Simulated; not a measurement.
**Run report: InP3, single-point calculation**

The run: single-point calculation of InP3 (8 atoms in the cell). Method and program: DFT PBEsol, scalar-relativistic, plane waves, PAW, no spin polarisation.

The structure derives from an entry of the Crystallography Open Database. Figures and captions count atoms from 1; the log counts them from 0 in places.

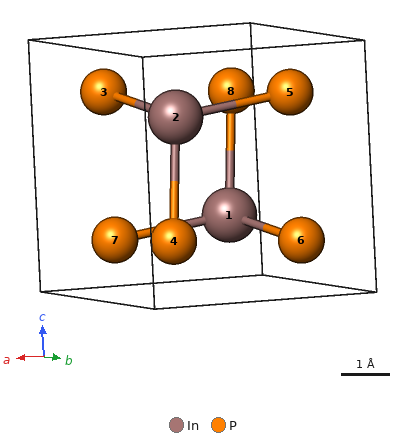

Figure 1. The structure (ball-and-stick view of the cell of the calculation, seen at an oblique angle; atoms are numbered from 1 in the order of the input). An atom can appear more than once, as a periodic image.

**Key numbers**

- outcome: converged
- space group (tolerance 0.01 Å): R-3m (166)
- electrons treated: 56
- free energy: −15491.8633 eV
- Fermi energy: 8.345 eV
- gap on the k-point mesh: none (metallic)
- pressure: −0.15 GPa
- largest force (length of the vector): 0.176 eV/Å
- hardware: 2 threads of Intel Xeon @ 2.50GHz (Skylake/Cascade Lake), 189 GiB of memory available, shared host
- wall time: 19 s (CPU time 35 s)
- peak memory: 0.52 GiB

**Input file**
```yaml
crystal:
  lattice:
    - [3.7244993001, 2.1503406735, 3.295]
    - [-3.7244993001, 2.1503406735, 3.295]
    - [0.0, -4.300681347, 3.295]
  atoms:
    - { symbol: In, position: [0.2755, 0.2755, 0.2755] }
    - { symbol: In, position: [0.7245, 0.7245, 0.7245] }
    - { symbol: P, position: [0.7963, 0.2414, 0.7963] }
    - { symbol: P, position: [0.7963, 0.7963, 0.2414] }
    - { symbol: P, position: [0.2414, 0.7963, 0.7963] }
    - { symbol: P, position: [0.2037, 0.7586, 0.2037] }
    - { symbol: P, position: [0.7586, 0.2037, 0.2037] }
    - { symbol: P, position: [0.2037, 0.2037, 0.7586] }
basis:
  ecutwfc: 420
kpoints:
  mp_grid: { grid: [6, 6, 6] }
hamiltonian:
  xc: pbesol
scf:
  occupations: { method: gaussian, width: 0.1 }
output:
  forces: true
  stress: true
  eigenvalues: true
  populations: true
  write_density: true
  write_potential: true
  elf: true
  volumetric_format: npy
```

Run as:
```bash
dft run input.yaml --threads 2 --pin off --max-ram 5120MiB --backend cpu --events-out ev --progress --plain --runs-dir out
```

**Log**
```
Engine: dft, x86_64-unknown-linux-gnu
Pseudopotentials: kind: paw
Pseudopotential: In, paw, valence charge 13, recommended cutoff 420 eV (normal), In.paw
Pseudopotential: P, paw, valence charge 5, recommended cutoff 420 eV (normal), P.paw
Functional definition: PBEsol
  exchange = pbesol_x
  correlation = pbesol_c
Crystal: 8 atoms, lattice volume = 158.337 Å³
Basis set: ecut = 420 eV, 3089 PW (Γ), exchange–correlation on 80×80×80 points (8 copies of the dense FFT grid, shifted against one another)
Bands: 36, of which v1, the nominal top of the filled ones, is band 28 counted from 1 (27 counted from 0)
Symmetry: 12 space group operations
Space group: R-3m (ITA 166), of the structure as read, at distance tolerance 5.4e-5 Å
k-points: 32 of 216
Non-local potential: In, projectors of the file, l = 0: 2, l = 1: 2, l = 2: 2, l = 3: 2
Non-local potential: P, projectors of the file, l = 0: 2, l = 1: 2, l = 2: 2
PAW form: soft (Blöchl's): semilocal exchange-correlation on the pseudo side does not see the compensation charge
PAW frozen core: In, regenerated for the run's functional, and the local potential with it (the file was generated under x = pbe(κ = 0.804, μ = 0.2195149727645171), c = pbe(β = 0.06672455060314922))
PAW frozen core: P, regenerated for the run's functional, and the local potential with it (the file was generated under x = pbe(κ = 0.804, μ = 0.2195149727645171), c = pbe(β = 0.06672455060314922))
PAW one-centre angular grid: In, 590 points (default); XC on 64 Gauss nodes
PAW one-centre angular grid: P, 110 points (default); XC on 64 Gauss nodes
Initial density: superposition of atomic densities (neutral atoms: chi_scale 0, normalization atom), corrected by the library's trained network
Initial wavefunctions: pseudopotential atomic-orbital guess
Functional: x = pbesol(κ = 0.804, μ = 0.12345679012345678), c = pbesol(β = 0.046)
SCF iter   1: F=—  HF=-15491.873907 eV  |F-HF|=—  |Δ(HF+E_count)|=         —  Δρ=4.43e-3  dr2=4.13e-2  ethr=1.77e-3  ⟨swp⟩=9.5  Hψ=6341  notcnv=0
preconditioner: auto → Kerker (q_TF=auto, 2.294 Å⁻¹)  [metal: Δε(μ)=0.081 eV  Ē_g=11.614 eV  σ=0.100 eV  W_gap=0.39  n_scr=26 (ndim 8)  ℏωp=22.1 eV  f_vac=0.000  D(μ)=1.05/eV (n_scr^D=0)]
SCF iter   2: F=—  HF=-15491.866948 eV  |F-HF|=—  |Δ(HF+E_count)|=   6.96e-3  Δρ=2.60e-3  dr2=1.49e-2  ethr=7.38e-5  ⟨swp⟩=2.0  Hψ=1753  notcnv=0  defer=1
SCF iter   3: F=—  HF=-15491.863269 eV  |F-HF|=—  |Δ(HF+E_count)|=   3.68e-3  Δρ=4.98e-4  dr2=3.47e-4  ethr=2.67e-5  ⟨swp⟩=2.5  Hψ=1843  notcnv=0  defer=1
SCF iter   4: F=—  HF=-15491.863284 eV  |F-HF|=—  |Δ(HF+E_count)|=   1.56e-5  Δρ=1.50e-4  dr2=4.89e-5  ethr=6.19e-7  ⟨swp⟩=2.3  Hψ=2112  notcnv=0  defer=1
SCF iter   5: F=—  HF=-15491.863291 eV  |F-HF|=—  |Δ(HF+E_count)|=   6.86e-6  Δρ=4.40e-5  dr2=3.85e-6  ethr=8.73e-8  ⟨swp⟩=2.6  Hψ=1838  notcnv=0  defer=1
SCF iter   6: F=—  HF=-15491.863293 eV  |F-HF|=—  |Δ(HF+E_count)|=   2.05e-6  Δρ=1.54e-5  dr2=5.53e-7  ethr=6.88e-9  ⟨swp⟩=2.0  Hψ=1981  notcnv=0  defer=1
SCF iter   7: F=-15491.863293 eV  HF=-15491.863293 eV  |F-HF|=4.63e-9  |Δ(HF+E_count)|=   6.51e-8  Δρ=3.64e-6  dr2=3.74e-8  ethr=1.79e-10  ⟨swp⟩=17.6  Hψ=9509  notcnv=0
SCF 1 converged in 7 iterations: F = -15491.863293 eV  dr2 = 3.74e-8
  greatest PAW one-centre occupation: 0.983 electrons in one spin orbital (limit 2), on the In atom at site 1 (counted from 0), in its partial waves of l = 2
SCF converged after 7 iterations
Free energy (F): -15491.863293 eV
Harris-Foulkes:  -15491.863293 eV  (|F-HF|=4.63e-9)
Internal energy: -15491.858250 eV  (E = F + TS)
E sigma→0 (E₀):  -15491.860771 eV
Entropy (-TS):   -0.005044 eV (-0.630 meV/atom)
Fermi energy:    8.344910 eV
--- Per-component energies (eV) ---
  E_band       = -17.189695
  E_kinetic    = 907.936629
  E_local      = -2851.192992  (includes V_loc(G=0)·N_el)
  E_nonlocal   = 941.986076
  E_hartree    = 1100.561158
  E_xc         = -792.964511
  E_vxc        = -564.089388  (∫ρ·V_xc dr)
  E_paw        = -11493.845655  (= ΣΔE_a)
  E_vpaw       = -652.951844  (= ΣTr[D̂ρ^β])
  E_aug_tail   = 0.000068  (compensation charges beyond the density's cutoff)
  E_ewald      = -3305.087405
  E_core_change = 0.748381  (= ΣΔE_core)
  E_smearing   = -0.005044  (= −TS)
  E_closure    = -0.000000  (closes the sum)
  Σ components = -15491.863293   (vs F -15491.863293, Δ=0.00e0)
--- Forces (eV/Å), atoms counted from 1 ---
  atom   1  In     0.00000000    -0.00000000    -0.11851987
  atom   2  In     0.00000000     0.00000000     0.11851987
  atom   3  P     -0.03597827     0.02077207    -0.17145803
  atom   4  P      0.00000000    -0.04154413    -0.17145803
  atom   5  P      0.03597827     0.02077207    -0.17145803
  atom   6  P      0.03597827    -0.02077207     0.17145803
  atom   7  P     -0.03597827    -0.02077207     0.17145803
  atom   8  P      0.00000000     0.04154413     0.17145803
  max |Σ_I F_I| component: 1.11e-16 eV/Å
--- Stress (GPa, compression-positive) ---
       -0.193571       0.000000       0.000000
        0.000000      -0.193571       0.000000
        0.000000       0.000000      -0.076741
  P = ⅓ Tr σ = -0.1546 GPa (-1.546 kbar)
--- Band table (eV; the first three rows and the last of 32) ---
  k-point 0: bands = ["-6.0755", "-6.0755", "-5.9381", "-5.9381", "-5.9004", "-5.8538", "-5.8365", "-5.8235", "-5.8235", "-5.7999", "-5.7999", "-3.1070", "-3.1070", "0.0799", "0.0799", "0.5551", "1.6286", "3.2982", "3.2982", "3.9538", "4.9248", "4.9248", "5.1922", "6.1535", "6.1535", "6.3164", "7.6421", "7.6421", "8.1281", "8.2274", "10.3067", "10.6282", "10.6282", "11.9663", "12.9629", "12.9629"]
  k-point 1: bands = ["-6.0976", "-6.0656", "-5.9440", "-5.9352", "-5.8728", "-5.8545", "-5.8230", "-5.8223", "-5.8094", "-5.8026", "-5.7284", "-3.3197", "-3.0765", "-0.1848", "-0.0176", "0.7587", "1.9598", "3.0974", "3.3932", "4.0268", "4.7304", "5.0111", "5.3881", "5.6320", "6.0387", "6.6207", "7.2516", "7.4603", "8.1257", "9.4075", "10.5797", "10.9102", "11.0965", "12.1519", "12.3858", "13.1981"]
  k-point 2: bands = ["-6.1105", "-6.0417", "-5.9599", "-5.9318", "-5.8667", "-5.8548", "-5.8209", "-5.8188", "-5.8094", "-5.8091", "-5.4539", "-3.7940", "-3.0103", "-0.3469", "-0.2251", "0.8020", "2.5580", "3.0711", "3.6891", "3.8262", "4.2656", "4.7894", "5.6775", "5.7559", "5.8353", "6.6226", "7.0747", "7.1411", "9.1139", "10.2478", "10.8866", "11.5683", "11.7142", "11.7279", "12.6496", "12.8452"]
  k-point 31: bands = ["-6.0192", "-5.9323", "-5.9323", "-5.9100", "-5.9100", "-5.8457", "-5.8443", "-5.8443", "-5.8167", "-5.8167", "-4.7526", "-3.5330", "-3.5330", "-1.1954", "-1.1954", "-0.0028", "1.0864", "1.2694", "4.9268", "5.4669", "5.4669", "6.5711", "6.5711", "7.3154", "8.3752", "8.3752", "8.5672", "8.5672", "9.8999", "10.0329", "10.0329", "10.3018", "10.3018", "10.4068", "10.5987", "11.3460"]
--- Löwdin populations: 8 sites ---
  site symbol       q [e]
     0     In     12.9067
     1     In     12.9067
     2      P      4.9623
     3      P      4.9623
     4      P      4.9623
     5      P      4.9623
     6      P      4.9623
     7      P      4.9623
  spilling = 0.007375 (of n_electrons = 56.000000)
```

**File populations.tsv**
```
# site	symbol	l	j	q
# orbitals = lowdin
# n_electrons = 56.000000
# spilling = 0.007375
0	In	0_5S	-	1.157950
0	In	1_5P	-	1.765802
0	In	2_4D	-	9.982997
1	In	0_5S	-	1.157950
1	In	1_5P	-	1.765802
1	In	2_4D	-	9.982997
2	P	0_3S	-	1.539336
2	P	1_3P	-	3.422917
3	P	0_3S	-	1.539336
3	P	1_3P	-	3.422917
4	P	0_3S	-	1.539336
4	P	1_3P	-	3.422917
5	P	0_3S	-	1.539336
5	P	1_3P	-	3.422917
6	P	0_3S	-	1.539336
6	P	1_3P	-	3.422917
7	P	0_3S	-	1.539336
7	P	1_3P	-	3.422917
```

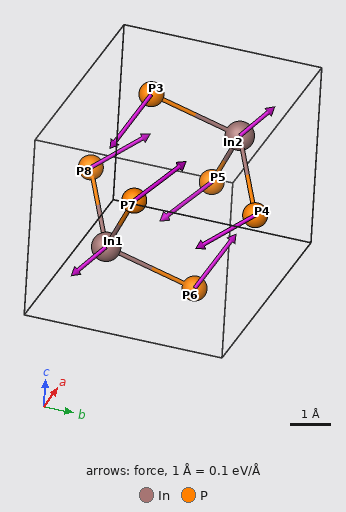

Figure 2. Forces on the atoms as pink arrows (ball-and-stick view of the cell of the calculation, seen at an oblique angle; atoms are numbered from 1 in the order of the input). The largest act on all 6 P atoms (0.18 eV/Å); In1, In2 (0.12 eV/Å). The geometry is not a stationary point of this energy.

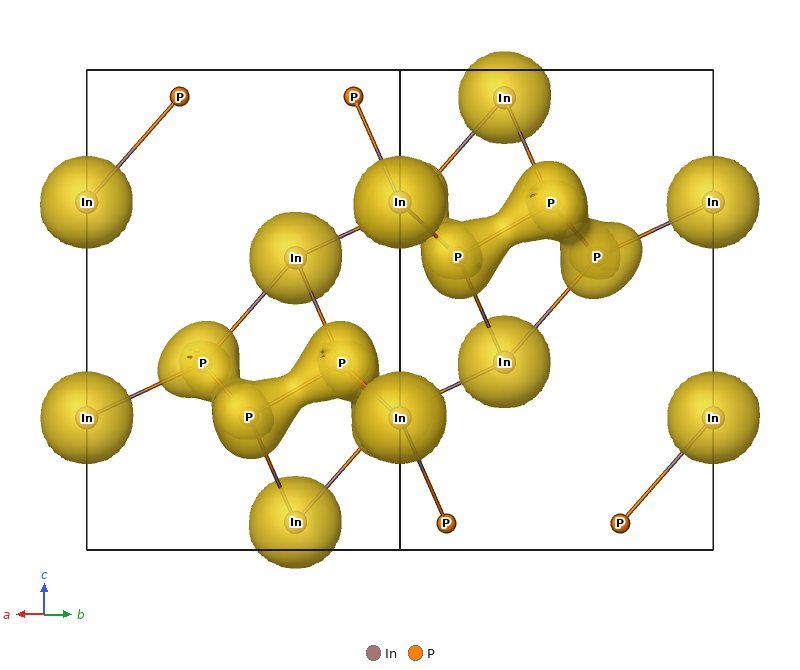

Figure 3. Isosurface of the valence electron density at 0.6 e/Å³ (yellow), seen along [110]. Sticks mark near contacts. The outline is the cell set on symmetry axes. At this value the density breaks into separate islands; it holds about 50 % of the electrons treated as valence (semicore included). It is pinched off along the In–P (2.64 Å) and In–P (2.90 Å) contacts. On the grid the lowest density along these lines, outside the cores, is 0.77 e/Å³ (P–P, 2.20 Å), 0.39 e/Å³ (In–P, 2.64 Å) and 0.24 e/Å³ (In–P, 2.90 Å). The fields are those of the smooth PAW valence density.

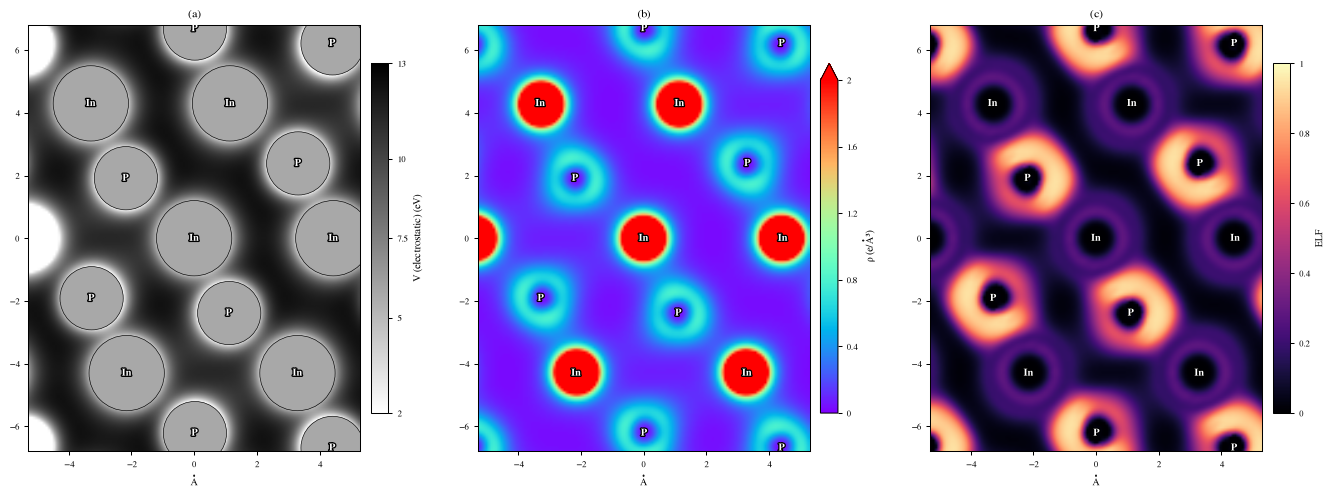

Figure 4. (a) electrostatic potential energy of an electron; (b) valence electron density; (c) ELF on the (110) plane of the conventional cell. Grey discs, where drawn, cover atomic cores. The section cuts through In and P sites. In–P (2.64 Å): ρ at the midpoint is about 0.39 e/Å³; the ELF is about 0.55 at the midpoint. In–P (2.90 Å): the density is about 0.24 e/Å³ at the midpoint; the ELF peaks at about 0.90 in the valence shell of P, 0.8 Å from its nucleus, and drops to about 0.20 between the two atoms. Away from the nuclei the density in this plane falls to 0.02 e/Å³ at its lowest. Outside the cores the potential energy rises away from the atoms and is highest about 1.9 Å from the nearest atoms; outside the discs it spans about 10 eV, and its zero is arbitrary.
